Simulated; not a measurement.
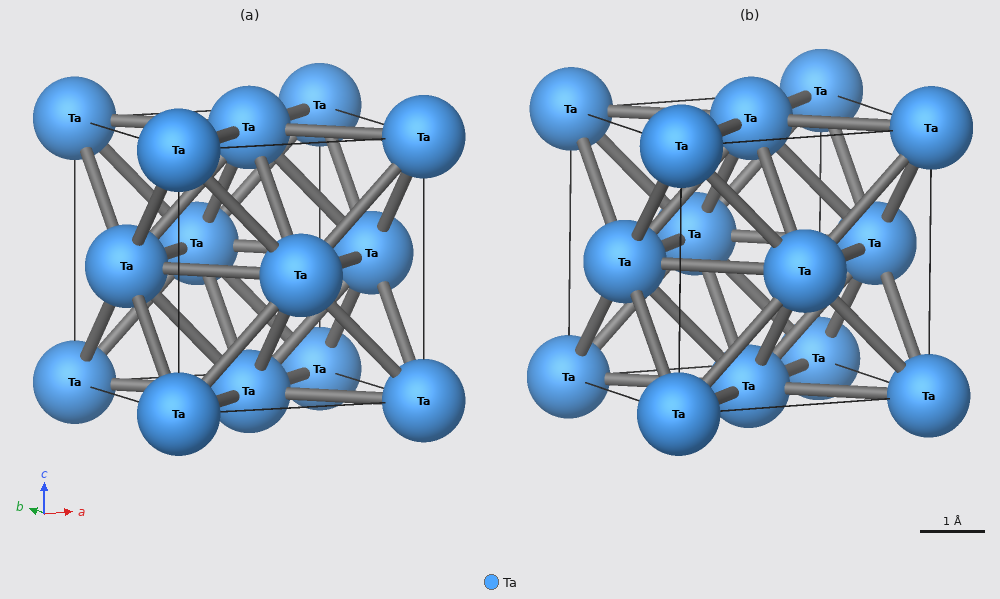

Left: a symmetric starting cell of Ta. Right: the same structure after one change, at the same scale. A ball-and-stick model of the conventional cell (4 times the calculation's cell), seen slightly off an axis. Lengths and directions refer to the drawn axes.

Method: DFT PBE, scalar-relativistic, plane waves, PAW. Set-up: plane-wave cutoff 420 eV; k-point mesh 15 × 15 × 16; occupations gaussian; smearing width 0.1 eV; no spin polarisation.

What was changed?

The cell is strained by −2.8 % along [1 1 −1] and +3.2 % across it (volume +3.4 %), the atoms keeping their fractional coordinates. No relaxation follows. The starting cell wasn't computed here and needn't be at equilibrium, so the pressure needn't be due to the change alone.

How do the computed properties respond?

Some distances before and after: Ta–Ta 2.984 → 2.961 to 3.079 Å. The space group (tolerance 0.01 Å) goes from Fm-3m (No. 225) to R-3m (No. 166). The pressure is −5.7 GPa (not all of it need come from the change, since the unchanged cell can be under pressure at this level too). The principal stresses (compression positive) are −1.0 GPa along [1 1 −1] and −8.0 GPa across it. All forces vanish by symmetry.

The PBE single point behind this took 20 s of wall time on one thread (processor not recorded). Launch command: `dft run input.yaml --threads 1 --pin off --max-ram 1331MiB --backend cpu --events-out ev --progress --plain --runs-dir out`. The program was a development build.
